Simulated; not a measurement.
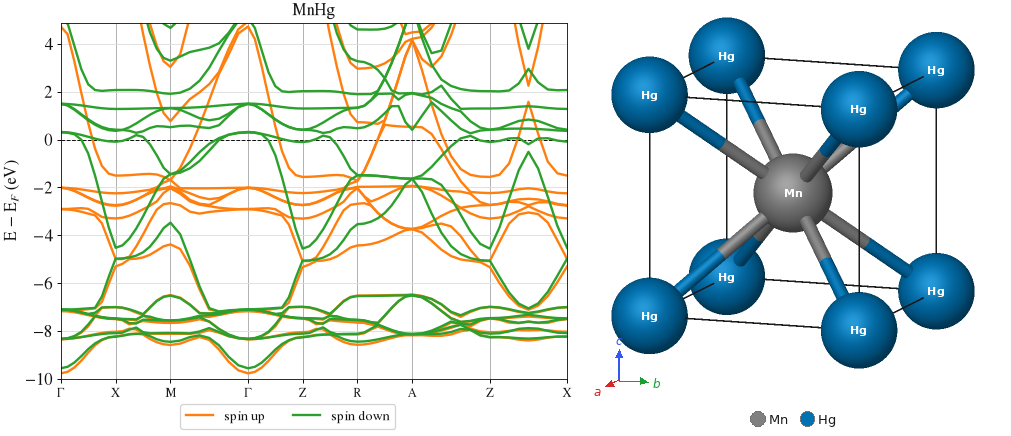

Band structure, beside the structure. Energies are counted from the Fermi level. The path runs straight from each named point to the next.

Calculation on MnHg, space group P4/mmm (No. 123), 2 atoms in the cell; a = 3.29 Å, b = 3.29 Å, c = 3.31 Å, α = 90.00°, β = 90.00°, γ = 90.00°.

Level of theory: DFT, PBE, all-electron PAW with datasets made for the crystal, scalar-relativistic, spin-polarised, 10×10×10 k mesh, 260 eV cutoff.

Metal, semiconductor or insulator?

A metal: 2 spin-up and 2 spin-down bands cross the Fermi level along this path.

Which levels at X lie nearest to the Fermi level?

At X the nearest levels lie 0.09 eV below and 0.36 eV above the Fermi level.

On which lines of the path do bands cross the Fermi level?

Bands cross the Fermi level on every line of the path.

Spin-orbit coupling is left out, which matters for Hg.

The run behind this (2 atoms in its input) needed 61 s (wall time) on one thread (processor not recorded). The program was a development build.
